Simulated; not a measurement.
# RbLaS₂: what the electrons do

Space group R-3m.

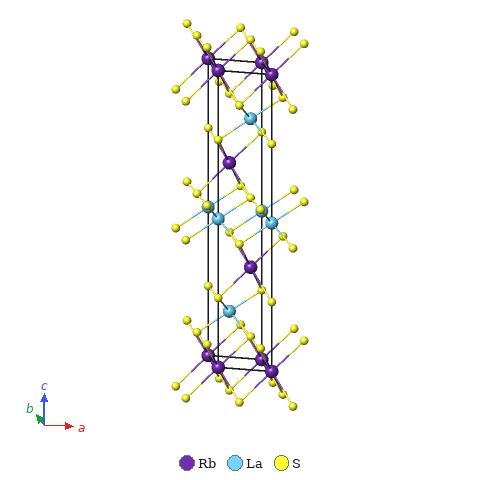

The conventional cell.

```
CELL_PARAMETERS angstrom
4.29600 0.00000 0.00000
-2.14800 3.72045 0.00000
0.00000 0.00000 22.93000
ATOMIC_POSITIONS crystal
Rb 0.66667 0.33333 0.33333
Rb 0.33333 0.66667 0.66667
Rb 0.00000 0.00000 0.00000
La 0.66667 0.33333 0.83333
La 0.00000 0.00000 0.50000
La 0.33333 0.66667 0.16667
S 0.66667 0.33333 0.56703
S 0.33333 0.66667 0.90037
S 0.00000 0.00000 0.23370
S 0.00000 0.00000 0.76630
S 0.66667 0.33333 0.09963
S 0.33333 0.66667 0.43297
```

Level of theory: DFT PBE, scalar-relativistic, plane waves, PAW.

Core electrons are frozen (PAW), so the maps are meaningful between the atoms, not at the nuclei.

## 1. Bonding charge

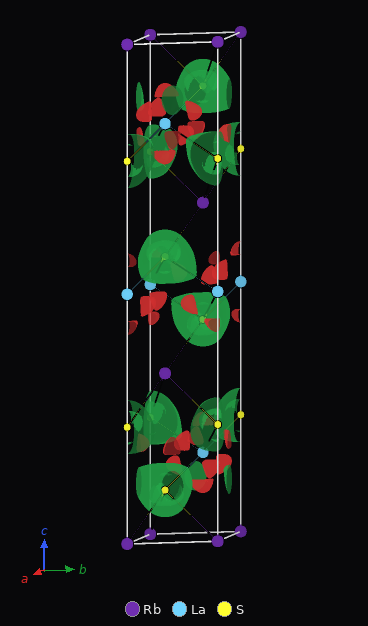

Bonding charge density, ρ(crystal) − Σ ρ(neutral atoms): green surfaces at +0.03 and red ones at −0.03 e/Å³, in the conventional cell seen slightly off an axis (the regions close to the nuclei are left out). Cores are masked to 1.0 Å (Rb), 1.0 Å (La) and 0.7 Å (S).

**What does the deformation density say about the bonding?**

La–S (2.92 Å): Δρ is +0.05 e/Å³ at the midpoint. Rb–S (3.37 Å): Δρ is +0.005 e/Å³ at the midpoint, so little or no bond charge builds up halfway. Over the whole cell, outside the masked cores, the largest gain, 0.08 e/Å³, lies 1.0 Å from a sulfur nucleus, and the largest loss, 0.04 e/Å³, lies 1.4 Å from a lanthanum nucleus. The rearranged charge, half the integral of |Δρ|, is about 0.25 e an atom. Bader charges: Rb +0.78, La +1.85 and S −1.31 e.

## 2. One group of states

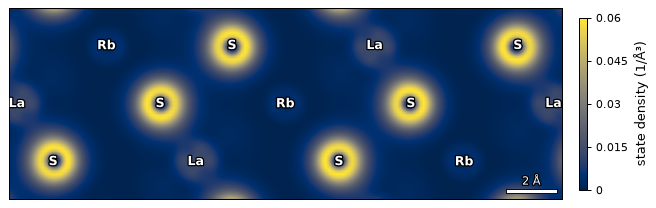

Density of the Kohn–Sham states from −2.2 to 0.0 eV about the valence-band maximum (the whole upper valence band), scaled to one electron a cell: a map on the (110) plane of the conventional cell.

**Describe these states.**

Projected on a minimal set of atomic orbitals (Löwdin), they are S 3p (80 %) and La 5d (10 %).
In space (atomic cells sized by Bader volumes) the density divides as S about 85 %, La about 10 % and Rb little.
The group holds 12 electrons when full, in the cell of the calculation (4 atoms).

## 3. Doping

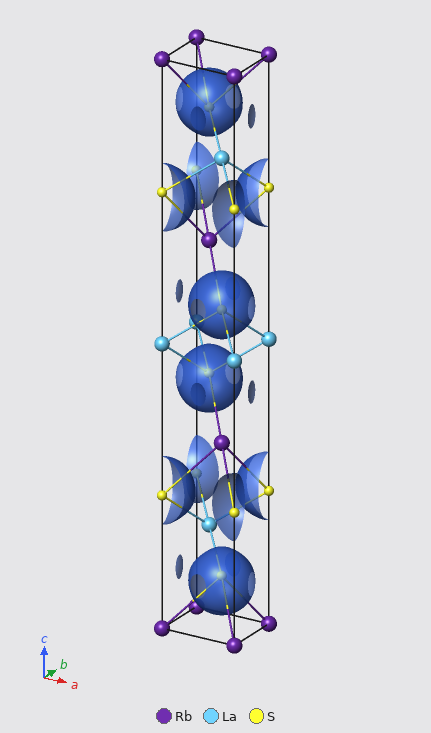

Where the hole sits when 0.2 electron is taken from the 4-atom cell of the calculation (uniform compensating background, atoms fixed); the change of density for each carrier, counted positive where the carrier is: blue surfaces at +0.015, none at −0.015 1/Å³, in the conventional cell seen slightly off an axis (the regions close to the nuclei are left out). Cores are masked to 1.0 Å (Rb), 1.0 Å (La) and 0.7 Å (S).

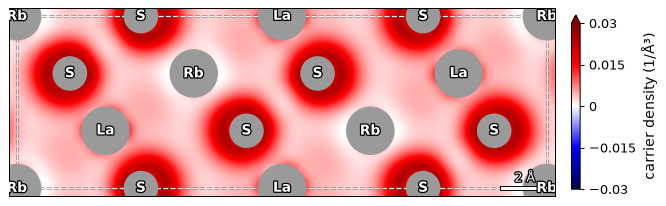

The same field as a map on the (110) plane of the conventional cell, with grey discs over the atomic cores.

**On which atoms does the carrier sit?**

Summed over atomic cells sized by the Bader volumes, the hole divides as S about 75 %, Rb about 15 % and La about 10 %; the most favoured element is S, which fills 60 % of the volume.
Over the whole cell, outside the cores, it is densest 1.1 Å from a sulfur nucleus.
The counter-flow of charge adds up to under 0.1 e for each carrier.
These are shares of the net change, screening included; the states that take the carrier can be more concentrated.

## 4. Taking out a sublattice

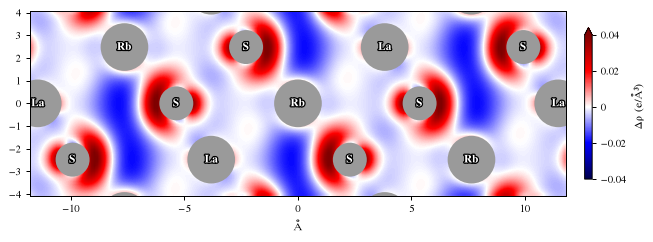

Density of the crystal less the densities of its Rb sublattice and of the rest (La and S), each computed alone with the atoms in place (the rest with spin, the Rb sublattice without): a map on the (110) plane of the conventional cell, with grey discs over the atomic cores. Cores are masked to 1.0 Å (Rb), 1.0 Å (La) and 0.7 Å (S).

**Which way does charge flow, and where does it go?**

Over the whole cell, outside the masked cores, the largest gain, 0.04 e/Å³, lies 0.9 Å from a sulfur nucleus, and the largest loss, 0.019 e/Å³, lies 2.4 Å from a rubidium nucleus and 2.6 Å from a sulfur one.
About 0.4 e is rearranged for each Rb atom.
By Bader's partition Rb carries +0.78 e, so it gives electrons to the rest.

**How much energy binds the Rb sublattice to the rest, with both frozen?**

E(crystal) − E(Rb sublattice) − E(rest) is −4.1 eV for each Rb atom (negative: bound). The references are the frozen sublattices, not the elements, so this isn't a formation energy. A moment in a sublattice run without spin would make it less negative.

## 5. Change of volume

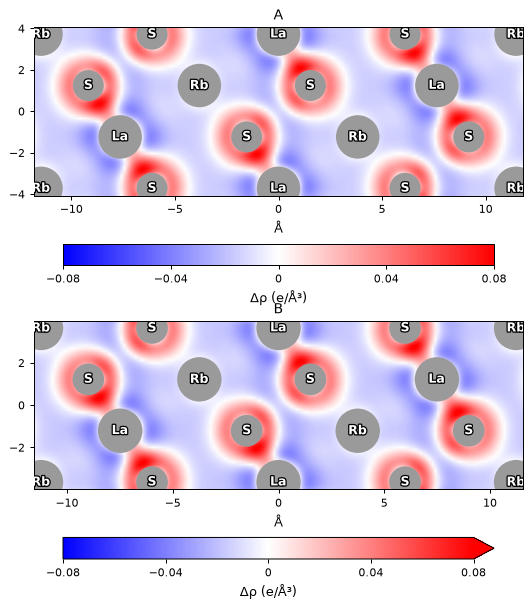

RbLaS₂: deformation density on the (110) plane of the conventional cell at two volumes, with the same fractional coordinates and one colour scale. Grey discs cover the cores. Panel B has 94 % of the volume of panel A.

**What changes between the database cell and the scaled one?**

From A to B, La–S goes from 2.92 to 2.86 Å, and Δρ at its midpoint from +0.048 to +0.050 e/Å³.
From A to B, Rb–S goes from 3.37 to 3.30 Å, and Δρ at its midpoint from +0.005 to +0.006 e/Å³.
The pressure is 0.6 GPa in A and 4.0 GPa in B.
Bader charges in A: Rb +0.78, La +1.85 and S −1.31 e; in B: Rb +0.77, La +1.82 and S −1.29 e.
The rearranged charge is 0.25 e an atom in A and 0.25 e in B.

## 6. Putting it together

The hole favours S (75 % of it on 60 % of the volume), in line with the top of the valence band, which is mainly S 3p. A carrier enters the states at the band edge, and screening then spreads part of it over the cell. The two pressures give a mean stiffness −ΔP/Δln V of about 55 GPa over this range, with the atoms held at their fractional positions.

Timing: 6 timed runs behind this needed 26 s to 2.7 min of wall time each (median 87 s), on one thread of Arm Neoverse N1. Launch command: `dft run input.yaml --threads 1 --pin off --max-ram 2560MiB --backend cpu --events-out ev --progress --plain --runs-dir out`. The hosts were shared, so the times are rough. The program was a development build.
